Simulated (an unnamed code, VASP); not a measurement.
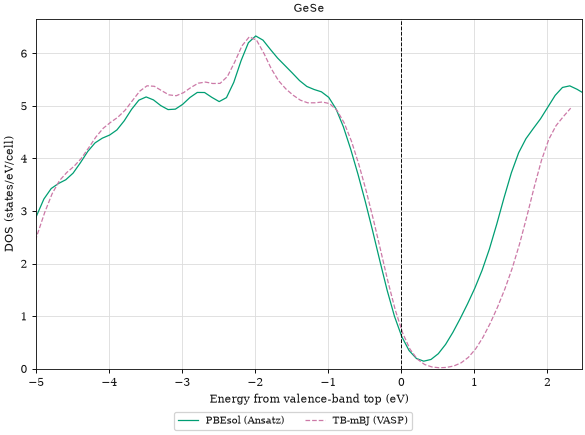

Total densities of states of GeSe, space group Pnma, 8 atoms in the cell (a = 10.79 Å, b = 3.82 Å, c = 4.38 Å, α = 90.00°, β = 90.00°, γ = 90.00°), by two methods on the same cell. The DOS curves are built from the levels of the k mesh with Gaussians 0.55 eV wide, which also blur the band edges; ripples of that width can come from the mesh. Each is counted from its own valence-band top.

Q: How do the methods compare?

A: PBEsol (unnamed code) gives a gap of 0.58 eV and TB-mBJ (VASP) gives a gap of 1.00 eV.

Settings. PBEsol (unnamed code): unnamed-code PAW, no spin polarisation, no spin-orbit coupling, 3×7×6 k mesh, 420 eV cutoff, Fermi-Dirac smearing of 0.05 eV (unnamed code). TB-mBJ (VASP): VASP PAW PBE potentials, release 64 (Se, Ge_d), no spin polarisation, no spin-orbit coupling, 3×7×6 k mesh, 520 eV cutoff, Fermi-Dirac smearing of 0.05 eV (VASP).

Gaps are the smallest over all k points computed. The two runs differ in program as well. Spin-orbit coupling is left out, which matters for Se and Ge. The PAW data sets were made with another functional. LDA, GGA and most meta-GGA functionals understate gaps. TB-mBJ (VASP): this is a model potential built to give gaps, with no total energy.

Run times:

|  | unnamed code | VASP |
| --- | --- | --- |
| wall time | 70 s | not given |
| run on | 2 threads | 1 core |
| processor | Arm Neoverse V1 | Intel Xeon 6975P-C (Granite Rapids) |
| launch command | `dft run input.yaml --threads 2 --pin off --max-ram 5120MiB --backend cpu --events-out ev --progress --plain --runs-dir out` | `mpirun -np 1 vasp_std > vasp.out` |

Each time is that of a single run on a shared host, so it is rough. A time includes anything else that the run computed. The unnamed code was a development build.
